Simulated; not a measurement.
```
CELL_PARAMETERS angstrom
3.88235 0.00000 0.00000
-1.94118 3.36221 0.00000
0.00000 0.00000 19.03351
ATOMIC_POSITIONS crystal
Ga 0.66667 0.33333 0.33079
Ga 0.33333 0.66667 0.66413
Ga 0.00000 0.00000 0.99746
Ga 0.33333 0.66667 0.16930
Ga 0.00000 0.00000 0.50264
Ga 0.66667 0.33333 0.83597
P 0.33333 0.66667 0.29187
P 0.00000 0.00000 0.62520
P 0.66667 0.33333 0.95853
As 0.00000 0.00000 0.12470
As 0.66667 0.33333 0.45804
As 0.33333 0.66667 0.79137
```

Space group R3m; a structure from a database of computed crystals, not necessarily the ambient phase; changed on purpose from its base cell (volume × 0.97, shape and atoms relaxed); computed pressure about 3 GPa in this cell.

The calculation used DFT PBEsol, scalar-relativistic, plane waves, PAW.

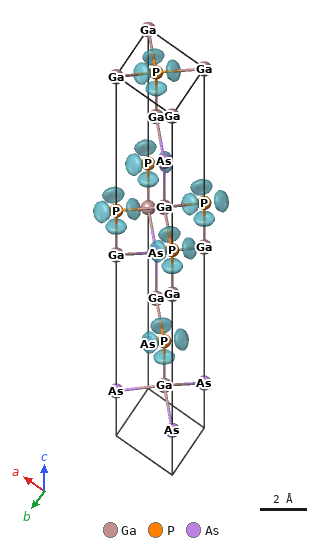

Ga2AsP. Isosurface of the ELF at 0.85 (cyan), seen at an oblique angle. Core shells and regions of very low density are left out. Sticks mark near contacts.

Question: Identify the bonds, lone pairs and shells in this picture.

Answer: The ELF exceeds this value in twelve lobes of the valence shell of P pointing towards Ga (polar bonds), counted in one cell of 12 atoms. Regions shared between cells count once. Profiles from the grid: Ga–P (2.33 Å): the ELF peaks at about 0.90 in the valence shell of P, 0.8 Å from its nucleus, and is about 0.75 at the midpoint. Ga–As (2.40 Å): the ELF peaks at about 0.80 between the atoms; localised, covalent bonding.

Question: Does the calculation make it a metal, or give it a gap?

Answer: It is gapped, with a Kohn–Sham gap of 1.1 eV at the computed k-points, an upper bound to the gap of this method.

A run of the PBEsol fixed-volume relaxation behind this (4 atoms in its input) took 3 min of wall time on one thread of Intel Xeon Platinum 8259CL (Skylake/Cascade Lake), with a peak memory of 0.68 GiB. The command was `dft run input.yaml --threads 1 --pin off --max-ram 2560MiB --backend cpu --events-out ev --progress --plain --runs-dir out`. The host was shared, and the program was a development build.
